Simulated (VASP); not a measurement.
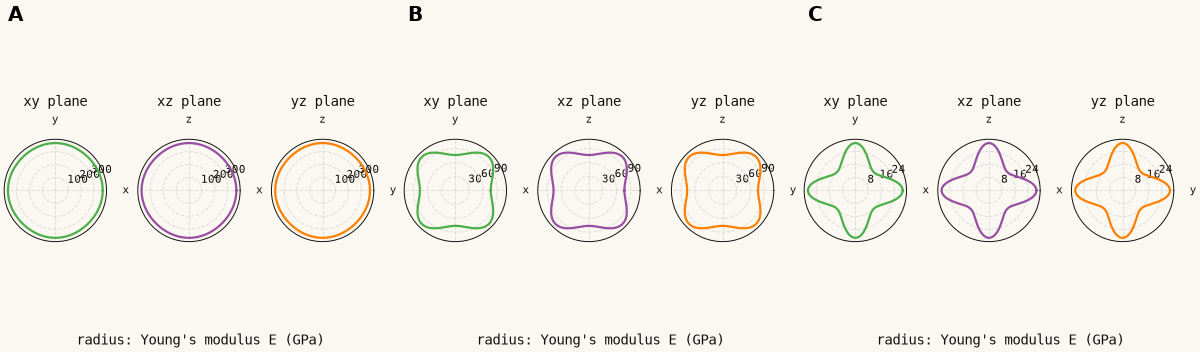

Each panel shows the Young's modulus as a function of direction in the xy, xz and yz planes for one of these solids: BeTe, F-43m (No. 216), 22.7 Å³/atom; KBr, Fm-3m (No. 225), 37.8 Å³/atom; W, Im-3m (No. 229), 16.2 Å³/atom.

Calculation (VASP 6.6.1): plane-wave DFT, no spin polarisation; elastic constants in Voigt order on the axes of the given cell. Level: PBE.

Q: Match the panels to the solids.

A: A is W (E along x, y, z: 367, 367, 367 GPa); B is BeTe (E along x, y, z: 76.3, 76.3, 76.3 GPa); C is KBr (E along x, y, z: 29, 29, 29 GPa).

Timing: 3 timed runs behind this took 4.5 to 14 min of wall time each, on one MPI rank of AMD EPYC 9R45 (Zen 5) or Intel Xeon Platinum 8488C (Sapphire Rapids). The hosts were shared, so the times are rough.
